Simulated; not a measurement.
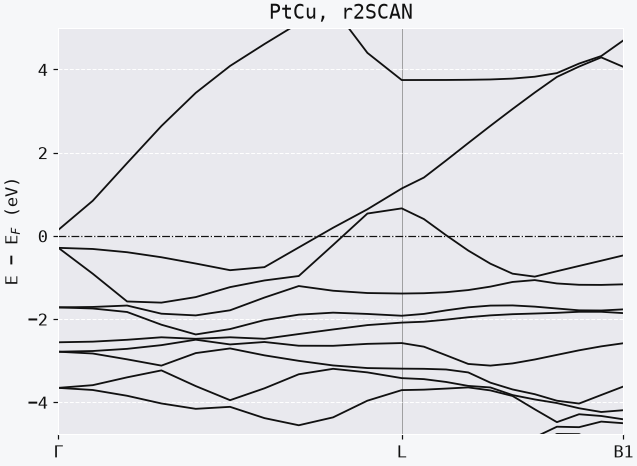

Band structure. Energies are counted from the Fermi level.

Input of the run:

```yaml
crystal:
  lattice:
    - [1.3622969706, 0.7865225227, 4.24445499]
    - [-1.3622969706, 0.7865225227, 4.24445499]
    - [0.0, -1.5730450454, 4.24445499]
  atoms:
    - { symbol: Pt, position: [0.5, 0.5, 0.5] }
    - { symbol: Cu, position: [0.0, 0.0, 0.0] }
kpoints:
  mp_grid: { grid: [11, 11, 11] }
  band_path:
    path:
      - [0.0, 0.0, 0.0]
      - [0.5, 0.0, 0.0]
      - [0.5, 0.1895588493, -0.1895588493]
    npoints: 10
scf:
  occupations: { method: fermi_dirac, width: 0.05 }
hamiltonian:
  xc: r2scan
  pseudopotentials: { kind: all_electron, lapw: { basis_error: 0.001 } }
output:
  forces: true
  stress: true
  eigenvalues: true
```

System: PtCu, space group R-3m, 2 atoms in the primitive cell.

r2SCAN, all-electron LAPW, no spin polarisation, no spin-orbit coupling, 11×11×11 k mesh, Fermi-Dirac smearing of 0.05 eV.

Q: Metal, semiconductor or insulator?

A: A metal: 2 bands cross the Fermi level along this path.

Q: Which levels at L lie nearest to the Fermi level?

A: At L the nearest levels lie 1.39 eV below and 0.66 eV above the Fermi level.

Spin-orbit coupling is left out, which matters for Pt. The cell comes from a database of computed structures, and whether it is the stable form of this composition wasn't checked. Bands are joined in order of energy, so crossings between the computed points show as kinks or gaps. In reduced coordinates of the cell that was run, L is (0.5, 0, 0) and B1 is (0.5, 0.19, −0.19).

Timing: the r2SCAN band structure behind this (2 atoms in its input) needed 97 s (wall time) on one thread of Intel Xeon Platinum 8375C (Ice Lake), with a peak memory of 0.77 GiB. The command was `dft run input.yaml --threads 1 --pin off --max-ram 3072MiB --backend cpu --events-out ev --progress --plain --runs-dir out`. The host was shared, so the time is rough. The program was a development build.
